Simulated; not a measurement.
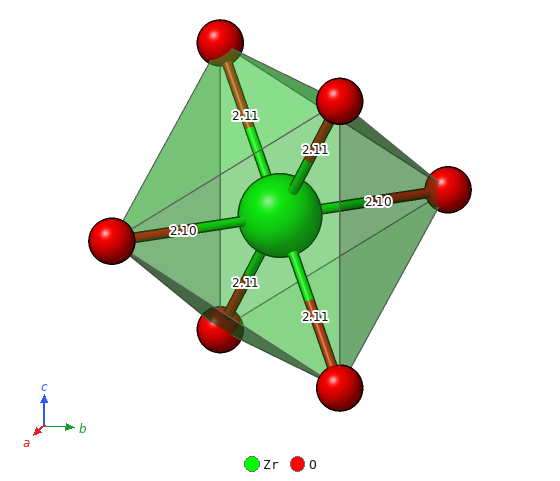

Coordination of Zr in ZrO2 (P4_2/mnm); bond lengths in Å. Shape measures S are computed against regular polyhedra or, for capped shapes, the nearer of the equal-edge and equal-bond forms. The structure is a calculation's input; it may be strained or unrelaxed.

Question: Name the coordination polyhedron and say how regular it is.

Answer: ZrO6: a slightly distorted octahedron (coordination number 6, S = 0.64; next best trigonal prism, S = 15.9).

Question: Does the central atom sit at the centroid of its ligands?

Answer: Yes, to within 0.01 Å; the site symmetry is mmm.

The PBE single point behind this (6 atoms in its input) needed 4.1 s (wall time) on 4 threads of Arm Neoverse N1, with a peak memory of 0.42 GiB. The host was shared, so the time is rough. The program was a development build.
